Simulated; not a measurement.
**TaN: geometry relaxation (part 1 of 3)**

- system: TaN (slab, 24 atoms in the cell)
- method: DFT PBE, scalar-relativistic, plane waves, PAW, no spin polarisation

The structure derives from an entry of the Crystallography Open Database. The input holds or restrains some coordinates. It belongs to a series of runs on one base structure; here: clean slab, lower planes held.

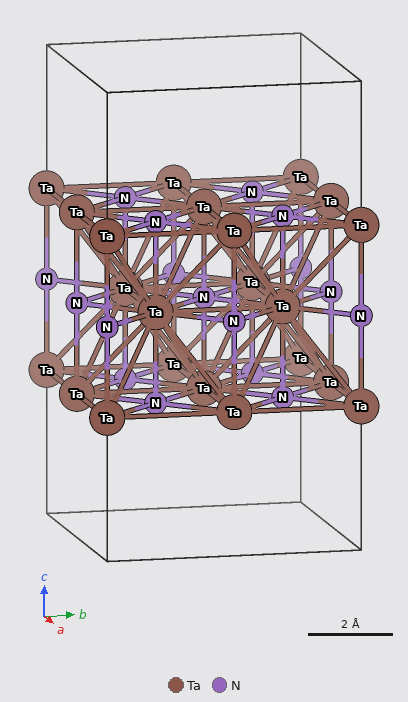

**Figure 1.** The structure as given in the input (ball-and-stick view of the cell of the calculation, with the vacuum cut short, seen slightly off an axis). An atom can appear more than once, as a periodic image.

Input file
```yaml
crystal:
  lattice:
    - [6.2469625124, 0.0, 0.0]
    - [0.0, 6.2469625124, 0.0]
    - [0.0, 0.0, 20.4172695543]
  atoms:
    - { symbol: Ta, position: [0.5, 0.5, 0.3918251644] }
    - { symbol: Ta, position: [0.5, 0.0, 0.3918251644] }
    - { symbol: Ta, position: [0.0, 0.5, 0.3918251644] }
    - { symbol: Ta, position: [0.0, 0.0, 0.3918251644] }
    - { symbol: "N", position: [0.25, 0.25, 0.3918251644] }
    - { symbol: "N", position: [0.25, 0.75, 0.3918251644] }
    - { symbol: "N", position: [0.75, 0.25, 0.3918251644] }
    - { symbol: "N", position: [0.75, 0.75, 0.3918251644] }
    - { symbol: Ta, position: [0.75, 0.75, 0.5] }
    - { symbol: Ta, position: [0.75, 0.25, 0.5] }
    - { symbol: Ta, position: [0.25, 0.75, 0.5] }
    - { symbol: Ta, position: [0.25, 0.25, 0.5] }
    - { symbol: "N", position: [0.5, 0.5, 0.5] }
    - { symbol: "N", position: [0.5, 0.0, 0.5] }
    - { symbol: "N", position: [0.0, 0.5, 0.5] }
    - { symbol: "N", position: [0.0, 0.0, 0.5] }
    - { symbol: Ta, position: [0.0, 0.0, 0.6081748356] }
    - { symbol: Ta, position: [0.0, 0.5, 0.6081748356] }
    - { symbol: Ta, position: [0.5, 0.0, 0.6081748356] }
    - { symbol: Ta, position: [0.5, 0.5, 0.6081748356] }
    - { symbol: "N", position: [0.75, 0.75, 0.6081748356] }
    - { symbol: "N", position: [0.75, 0.25, 0.6081748356] }
    - { symbol: "N", position: [0.25, 0.75, 0.6081748356] }
    - { symbol: "N", position: [0.25, 0.25, 0.6081748356] }
basis:
  ecutwfc: 420
kpoints:
  mp_grid: { grid: [3, 3, 1] }
hamiltonian:
  xc: pbe
scf:
  occupations: { method: gaussian, width: 0.1 }
output:
  forces: true
  eigenvalues: true
  write_density: true
  write_potential: true
  elf: true
  volumetric_format: npy
relax:
  adjacent_minimum: "off"
  f_tol: 0.03
  max_steps: 70
  constraints: [{ sites: [0, 1, 2, 3, 4, 5, 6, 7] }]
efield:
  axis: 3
  dipole_correction: true
  ramp_width: 0.04
```

Launched with:
```bash
dft run input.yaml --threads 4 --pin off --max-ram 10240MiB --backend cpu --events-out ev --progress --plain --runs-dir out
```

The program's output
```
Engine: dft, x86_64-unknown-linux-gnu
Pseudopotentials: kind: paw
Pseudopotential: Ta, paw, valence charge 13, recommended cutoff 420 eV (normal), Ta.paw
Pseudopotential: N, paw, valence charge 5, recommended cutoff 420 eV (normal), N.paw
Functional definition: PBE
  parameter kappa = 0.804
  parameter beta = 0.06672455060314922
  exchange = pbe_x(kappa = kappa, mu = beta*pi^2/3)
  correlation = pbe_c(beta = beta)
Crystal: 24 atoms, lattice volume = 796.775 Å³
Basis set: ecut = 420 eV, 15585 PW (Γ), exchange–correlation on 90×90×288 points (8 copies of the dense FFT grid, shifted against one another)
Bands: 132, of which v1, the nominal top of the filled ones, is band 108 counted from 1 (107 counted from 0)
Symmetry: 32 space group operations
k-points: 3 of 9
Non-local potential: Ta, projectors of the file, l = 0: 3, l = 1: 2, l = 2: 2, l = 3: 1
Non-local potential: N, projectors of the file, l = 0: 2, l = 1: 2, l = 2: 1
PAW form: soft (Blöchl's): semilocal exchange-correlation on the pseudo side does not see the compensation charge
PAW one-centre angular grid: Ta, 590 points (default); XC on 64 Gauss nodes
PAW one-centre angular grid: N, 110 points (default); XC on 64 Gauss nodes
Initial density: superposition of atomic densities (neutral atoms: chi_scale 0, normalization atom), corrected by the library's trained network
Initial wavefunctions: pseudopotential atomic-orbital guess
Functional: x = pbe(κ = 0.804, μ = 0.2195149727645171), c = pbe(β = 0.06672455060314922)
SCF iter   1: F=—  HF=-123807.109815 eV  |F-HF|=—  |Δ(HF+E_count)|=         —  Δρ=5.97e-3  dr2=1.43e0  ethr=1.77e-3  p=-0.000 e·Å  D=-1.15e-14 V/Å  ΔV_dip=0.00 eV  dr2_dipole=1.21e-7  V_vac-E_F(+/−)=3.49/3.49 eV  ⟨swp⟩=10.0  Hψ=2035  notcnv=0
efield: sawtooth ramp at fractional position 0.9800 (placed from the atoms, in the widest stretch of the axis that holds none; the zero of the levels goes with the place), width 0.0400; the density the first Hamiltonian is built on has a dipole p = -0.000 e·Å; the dipole correction subtracts the counter field D = -1.15e-14 V/Å, which shifts the + side's vacuum level by +0.00 eV against the − side's; the planar-averaged density in the ramp window peaks in size at 2.2e-5 e/Å³
preconditioner: auto → LDOS  [metal: Δε(μ)=0.044 eV  Ē_g=8.582 eV  σ=0.100 eV  W_gap=0.23  n_scr=130 (ndim 8)  ℏωp=14.4 eV  f_vac=0.586  D(μ)=21.78/eV (n_scr^D=138)  β→1.0]
SCF iter   2: F=—  HF=-123806.988309 eV  |F-HF|=—  |Δ(HF+E_count)|=   1.22e-1  Δρ=2.57e-3  dr2=1.57e-1  ethr=6.64e-4  p=0.000 e·Å  D=5.99e-6 V/Å  ΔV_dip=-0.00 eV  dr2_dipole=3.87e-8  V_vac-E_F(+/−)=3.59/3.59 eV  ⟨swp⟩=2.3  Hψ=580  notcnv=0  defer=16
SCF iter   3: F=—  HF=-123806.977064 eV  |F-HF|=—  |Δ(HF+E_count)|=   1.12e-2  Δρ=1.06e-3  dr2=2.67e-2  ethr=7.25e-5  p=0.000 e·Å  D=1.37e-6 V/Å  ΔV_dip=-0.00 eV  dr2_dipole=2.16e-9  V_vac-E_F(+/−)=3.60/3.60 eV  ⟨swp⟩=2.0  Hψ=492  notcnv=0  defer=16
SCF iter   4: F=—  HF=-123806.974239 eV  |F-HF|=—  |Δ(HF+E_count)|=   2.82e-3  Δρ=2.14e-4  dr2=5.75e-4  ethr=1.24e-5  p=0.000 e·Å  D=9.69e-7 V/Å  ΔV_dip=-0.00 eV  dr2_dipole=1.36e-11  V_vac-E_F(+/−)=3.62/3.62 eV  ⟨swp⟩=2.0  Hψ=494  notcnv=0  defer=16
SCF iter   5: F=—  HF=-123806.974278 eV  |F-HF|=—  |Δ(HF+E_count)|=   3.89e-5  Δρ=8.64e-5  dr2=6.26e-5  ethr=2.66e-7  p=0.000 e·Å  D=3.71e-7 V/Å  ΔV_dip=-0.00 eV  dr2_dipole=3.32e-10  V_vac-E_F(+/−)=3.62/3.62 eV  ⟨swp⟩=3.0  Hψ=850  notcnv=0  defer=25
SCF iter   6: F=-123806.974287 eV  HF=-123806.974289 eV  |F-HF|=1.89e-6  |Δ(HF+E_count)|=   1.10e-5  Δρ=2.10e-5  dr2=8.52e-6  ethr=1.04e-8  p=0.000 e·Å  D=2.37e-7 V/Å  ΔV_dip=-0.00 eV  dr2_dipole=4.03e-11  V_vac-E_F(+/−)=3.62/3.62 eV  ⟨swp⟩=26.7  Hψ=4982  notcnv=0
SCF 1 converged in 6 iterations: F = -123806.974287 eV  dr2 = 8.52e-6
  greatest PAW one-centre occupation: 0.999 electrons in one spin orbital (limit 2), on the Ta atom at site 11 (counted from 0), in its partial waves of l = 0
relax step   1: F+E_penalty+E_count = -123806.97428698 eV  Δ(F+E_penalty+E_count) = +0.000e0 eV  max|allowed force component| = 1.637e0 eV/Å  Δτ_max = 0.0000 Å  (6 SCF iters, dr2 threshold 2.25e-5 eV, accepted)
Initial density: handed on by an earlier stage of this run
Initial wavefunctions: those handed on with the density
iter 1 solved again at ethr=6.11e-4 eV; its pass at ethr=3.10e-3 eV (dr2=1.32e0 eV) is discarded
SCF iter   1: F=—  HF=-123808.087399 eV  |F-HF|=—  |Δ(HF+E_count)|=         —  Δρ=8.01e-3  dr2=1.34e0  ethr=6.11e-4  p=-0.000 e·Å  D=-1.81e-6 V/Å  ΔV_dip=0.00 eV  dr2_dipole=1.65e-1  V_vac-E_F(+/−)=3.64/3.64 eV  ⟨swp⟩=2.0  Hψ=1442  notcnv=0  defer=31
efield: sawtooth ramp at fractional position 0.9800 (handed on by an earlier solve), width 0.0400; the density the first Hamiltonian is built on has a dipole p = -0.000 e·Å; the dipole correction subtracts the counter field D = -1.81e-6 V/Å, which shifts the + side's vacuum level by +0.00 eV against the − side's; the planar-averaged density in the ramp window peaks in size at 3.6e-6 e/Å³
preconditioner: auto → LDOS  [metal: Δε(μ)=0.093 eV  Ē_g=8.714 eV  σ=0.100 eV  W_gap=0.47  n_scr=130 (ndim 8)  ℏωp=14.4 eV  f_vac=0.585  D(μ)=25.86/eV (n_scr^D=202)  β→1.0]
SCF iter   2: F=—  HF=-123807.977801 eV  |F-HF|=—  |Δ(HF+E_count)|=   1.10e-1  Δρ=3.87e-3  dr2=2.90e-1  ethr=6.11e-4  p=0.058 e·Å  D=1.31e-2 V/Å  ΔV_dip=-0.27 eV  dr2_dipole=3.77e-2  V_vac-E_F(+/−)=3.44/3.70 eV  ⟨swp⟩=2.0  Hψ=560  notcnv=0  defer=31
SCF iter   3: F=—  HF=-123807.960219 eV  |F-HF|=—  |Δ(HF+E_count)|=   1.76e-2  Δρ=2.01e-3  dr2=7.48e-2  ethr=1.34e-4  p=0.076 e·Å  D=1.73e-2 V/Å  ΔV_dip=-0.35 eV  dr2_dipole=8.63e-3  V_vac-E_F(+/−)=3.35/3.71 eV  ⟨swp⟩=2.3  Hψ=546  notcnv=0  defer=31
SCF iter   4: F=—  HF=-123807.951682 eV  |F-HF|=—  |Δ(HF+E_count)|=   8.54e-3  Δρ=4.47e-4  dr2=5.91e-3  ethr=3.46e-5  p=0.094 e·Å  D=2.13e-2 V/Å  ΔV_dip=-0.43 eV  dr2_dipole=5.97e-4  V_vac-E_F(+/−)=3.30/3.73 eV  ⟨swp⟩=2.0  Hψ=586  notcnv=0  defer=32
SCF iter   5: F=—  HF=-123807.951310 eV  |F-HF|=—  |Δ(HF+E_count)|=   3.72e-4  Δρ=1.75e-4  dr2=4.06e-4  ethr=2.73e-6  p=0.100 e·Å  D=2.26e-2 V/Å  ΔV_dip=-0.46 eV  dr2_dipole=1.65e-5  V_vac-E_F(+/−)=3.28/3.74 eV  ⟨swp⟩=2.0  Hψ=539  notcnv=0  defer=32
SCF iter   6: F=-123807.951268 eV  HF=-123807.951314 eV  |F-HF|=4.62e-5  |Δ(HF+E_count)|=   4.37e-6  Δρ=5.57e-5  dr2=6.04e-5  ethr=4.63e-8  p=0.101 e·Å  D=2.30e-2 V/Å  ΔV_dip=-0.47 eV  dr2_dipole=1.38e-5  V_vac-E_F(+/−)=3.28/3.75 eV  ⟨swp⟩=28.7  Hψ=5126  notcnv=0
SCF 2 converged in 6 iterations: F = -123807.951268 eV  dr2 = 6.04e-5
relax step   2: F+E_penalty+E_count = -123807.95126768 eV  Δ(F+E_penalty+E_count) = -9.770e-1 eV  max|allowed force component| = 5.020e-1 eV/Å  Δτ_max = 0.1424 Å  (6 SCF iters, dr2 threshold 1.00e-4 eV, accepted)
SCF iter   1: F=—  HF=-123808.066123 eV  |F-HF|=—  |Δ(HF+E_count)|=         —  Δρ=3.80e-3  dr2=3.48e-1  ethr=1.29e-3  p=0.101 e·Å  D=2.30e-2 V/Å  ΔV_dip=-0.47 eV  dr2_dipole=1.06e-1  V_vac-E_F(+/−)=3.32/3.79 eV  ⟨swp⟩=5.0  Hψ=759  notcnv=1  defer=35
efield: sawtooth ramp at fractional position 0.9800 (handed on by an earlier solve), width 0.0400; the density the first Hamiltonian is built on has a dipole p = 0.101 e·Å; the dipole correction subtracts the counter field D = 2.30e-2 V/Å, which shifts the + side's vacuum level by -0.47 eV against the − side's; the planar-averaged density in the ramp window peaks in size at 3.0e-6 e/Å³
preconditioner: auto → LDOS  [metal: Δε(μ)=0.049 eV  Ē_g=8.661 eV  σ=0.100 eV  W_gap=0.27  n_scr=130 (ndim 8)  ℏωp=14.4 eV  f_vac=0.586  D(μ)=24.90/eV (n_scr^D=202)  β→1.0]
SCF iter   2: F=—  HF=-123808.032576 eV  |F-HF|=—  |Δ(HF+E_count)|=   3.35e-2  Δρ=2.21e-3  dr2=7.87e-2  ethr=1.61e-4  p=0.096 e·Å  D=2.17e-2 V/Å  ΔV_dip=-0.44 eV  dr2_dipole=1.32e-2  V_vac-E_F(+/−)=3.38/3.82 eV  ⟨swp⟩=2.0  Hψ=642  notcnv=0  defer=36
SCF iter   3: F=—  HF=-123808.027095 eV  |F-HF|=—  |Δ(HF+E_count)|=   5.48e-3  Δρ=8.67e-4  dr2=1.98e-2  ethr=3.64e-5  p=0.101 e·Å  D=2.30e-2 V/Å  ΔV_dip=-0.47 eV  dr2_dipole=6.32e-3  V_vac-E_F(+/−)=3.36/3.83 eV  ⟨swp⟩=2.7  Hψ=595  notcnv=0  defer=36
SCF iter   4: F=—  HF=-123808.025108 eV  |F-HF|=—  |Δ(HF+E_count)|=   1.99e-3  Δρ=1.73e-4  dr2=3.91e-4  ethr=9.16e-6  p=0.101 e·Å  D=2.30e-2 V/Å  ΔV_dip=-0.47 eV  dr2_dipole=1.93e-5  V_vac-E_F(+/−)=3.37/3.84 eV  ⟨swp⟩=2.3  Hψ=542  notcnv=0  defer=36
SCF iter   5: F=—  HF=-123808.025169 eV  |F-HF|=—  |Δ(HF+E_count)|=   6.14e-5  Δρ=5.08e-5  dr2=5.38e-5  ethr=1.81e-7  p=0.103 e·Å  D=2.34e-2 V/Å  ΔV_dip=-0.48 eV  dr2_dipole=6.02e-6  V_vac-E_F(+/−)=3.37/3.85 eV  ⟨swp⟩=2.7  Hψ=577  notcnv=0  defer=36
SCF iter   6: F=—  HF=-123808.025178 eV  |F-HF|=—  |Δ(HF+E_count)|=   9.42e-6  Δρ=2.28e-5  dr2=1.71e-5  ethr=7.29e-9  p=0.104 e·Å  D=2.36e-2 V/Å  ΔV_dip=-0.48 eV  dr2_dipole=1.36e-6  V_vac-E_F(+/−)=3.37/3.85 eV  ⟨swp⟩=29.3  Hψ=4625  notcnv=0
SCF iter   7: F=-123808.025178 eV  HF=-123808.025180 eV  |F-HF|=1.84e-6  |Δ(HF+E_count)|=   1.31e-6  Δρ=8.01e-6  dr2=2.16e-6  ethr=7.29e-9  p=0.104 e·Å  D=2.37e-2 V/Å  ΔV_dip=-0.48 eV  dr2_dipole=3.86e-7  V_vac-E_F(+/−)=3.37/3.85 eV  ⟨swp⟩=16.3  Hψ=3970  notcnv=0
SCF 3 converged in 7 iterations: F = -123808.025178 eV  dr2 = 2.16e-6
relax step   3: F+E_penalty+E_count = -123808.02517787 eV  Δ(F+E_penalty+E_count) = -7.391e-2 eV  max|allowed force component| = 1.485e-1 eV/Å  Δτ_max = 0.0785 Å  (7 SCF iters, dr2 threshold 1.57e-5 eV, accepted)
SCF iter   1: F=—  HF=-123808.032245 eV  |F-HF|=—  |Δ(HF+E_count)|=         —  Δρ=1.26e-3  dr2=5.98e-2  ethr=1.82e-4  p=0.104 e·Å  D=2.37e-2 V/Å  ΔV_dip=-0.48 eV  dr2_dipole=1.56e-2  V_vac-E_F(+/−)=3.37/3.85 eV  ⟨swp⟩=2.0  Hψ=654  notcnv=0  defer=31
efield: sawtooth ramp at fractional position 0.9800 (handed on by an earlier solve), width 0.0400; the density the first Hamiltonian is built on has a dipole p = 0.104 e·Å; the dipole correction subtracts the counter field D = 2.37e-2 V/Å, which shifts the + side's vacuum level by -0.48 eV against the − side's; the planar-averaged density in the ramp window peaks in size at 2.5e-6 e/Å³
preconditioner: auto → LDOS  [metal: Δε(μ)=0.025 eV  Ē_g=8.685 eV  σ=0.100 eV  W_gap=0.14  n_scr=130 (ndim 8)  ℏωp=14.4 eV  f_vac=0.587  D(μ)=25.90/eV (n_scr^D=202)  β→1.0]
SCF iter   2: F=—  HF=-123808.028687 eV  |F-HF|=—  |Δ(HF+E_count)|=   3.56e-3  Δρ=6.40e-4  dr2=1.15e-2  ethr=2.77e-5  p=0.103 e·Å  D=2.35e-2 V/Å  ΔV_dip=-0.48 eV  dr2_dipole=3.27e-3  V_vac-E_F(+/−)=3.37/3.85 eV  ⟨swp⟩=2.0  Hψ=600  notcnv=0  defer=34
SCF iter   3: F=—  HF=-123808.028077 eV  |F-HF|=—  |Δ(HF+E_count)|=   6.10e-4  Δρ=3.62e-4  dr2=4.19e-3  ethr=5.32e-6  p=0.103 e·Å  D=2.33e-2 V/Å  ΔV_dip=-0.48 eV  dr2_dipole=3.91e-4  V_vac-E_F(+/−)=3.38/3.85 eV  ⟨swp⟩=2.3  Hψ=638  notcnv=0  defer=34
SCF iter   4: F=—  HF=-123808.027572 eV  |F-HF|=—  |Δ(HF+E_count)|=   5.05e-4  Δρ=9.48e-5  dr2=2.71e-4  ethr=1.94e-6  p=0.101 e·Å  D=2.29e-2 V/Å  ΔV_dip=-0.47 eV  dr2_dipole=8.48e-5  V_vac-E_F(+/−)=3.38/3.85 eV  ⟨swp⟩=3.0  Hψ=640  notcnv=0  defer=34
SCF iter   5: F=—  HF=-123808.027523 eV  |F-HF|=—  |Δ(HF+E_count)|=   4.90e-5  Δρ=3.36e-5  dr2=2.82e-5  ethr=1.26e-7  p=0.100 e·Å  D=2.28e-2 V/Å  ΔV_dip=-0.46 eV  dr2_dipole=4.89e-6  V_vac-E_F(+/−)=3.38/3.85 eV  ⟨swp⟩=3.0  Hψ=667  notcnv=0  defer=34
SCF iter   6: F=-123808.027529 eV  HF=-123808.027529 eV  |F-HF|=3.95e-7  |Δ(HF+E_count)|=   6.05e-6  Δρ=9.31e-6  dr2=1.22e-6  ethr=8.94e-10  p=0.100 e·Å  D=2.26e-2 V/Å  ΔV_dip=-0.46 eV  dr2_dipole=1.80e-9  V_vac-E_F(+/−)=3.38/3.85 eV  ⟨swp⟩=22.3  Hψ=4417  notcnv=0
SCF 4 converged in 6 iterations: F = -123808.027529 eV  dr2 = 1.22e-6
relax step   4: F+E_penalty+E_count = -123808.02752916 eV  Δ(F+E_penalty+E_count) = -2.351e-3 eV  max|allowed force component| = 7.637e-2 eV/Å  Δτ_max = 0.0172 Å  (6 SCF iters, dr2 threshold 1.93e-6 eV, accepted)
```

Timing: a run of the PBE relaxation behind this (24 atoms in its input) needed 57 s (wall time) on 4 threads of Arm Neoverse V2, with a peak memory of 1.6 GiB. The host was shared, and the program was a development build.
